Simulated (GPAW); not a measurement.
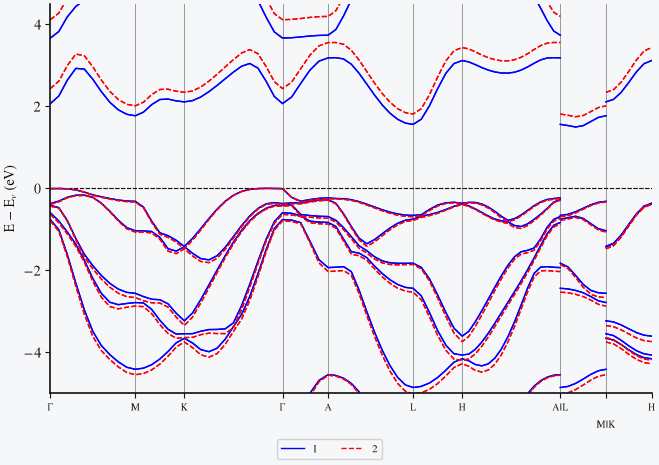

Band structures of CdI2-type SnS$_{2}$, space group P-3m1, 3 atoms in the cell (a = 3.639 Å, c = 5.868 Å (hexagonal axes)), by two methods on the same cell. Each is counted from its own valence-band top.

Which curve is which? The methods: r2SCAN+SOC, revPBE+SOC.

1 is revPBE+SOC; 2 is r2SCAN+SOC. revPBE+SOC gives a gap of 1.50 eV along the path and r2SCAN+SOC gives a gap of 1.75 eV along the path.

Settings. revPBE+SOC: the program's PAW data sets (release 1.2.1) made for this functional, spin-orbit coupling, no magnetisation, 6×6×3 k mesh, 600 eV cutoff, Fermi-Dirac smearing of 0.05 eV (GPAW 26.7.0). r2SCAN+SOC: GPAW PAW data sets (gpaw-data 1.2.1), spin-orbit coupling, no magnetisation, 6×6×3 k mesh, 600 eV cutoff, Fermi-Dirac smearing of 0.05 eV (GPAW 26.7.0).

The cell is at 6 GPa in revPBE+SOC and 2 GPa in r2SCAN+SOC. Spin-orbit coupling was added after a scalar SCF, so levels and gaps hold it while energy, forces, pressure and moments don't. This program's spin-orbit splittings come out too wide for heavy elements. LDA, GGA and most meta-GGA functionals understate gaps. r2SCAN+SOC: the PAW data sets were made with another functional.

Wall times with 3 atoms in the input: revPBE band structure, 91 s on one thread of Arm Neoverse V1; r2SCAN band structure, 3.1 min on one thread of AMD EPYC 7R43 (Zen 3). The times give a sense of scale, and aren't a controlled comparison. The hosts were shared with other jobs.
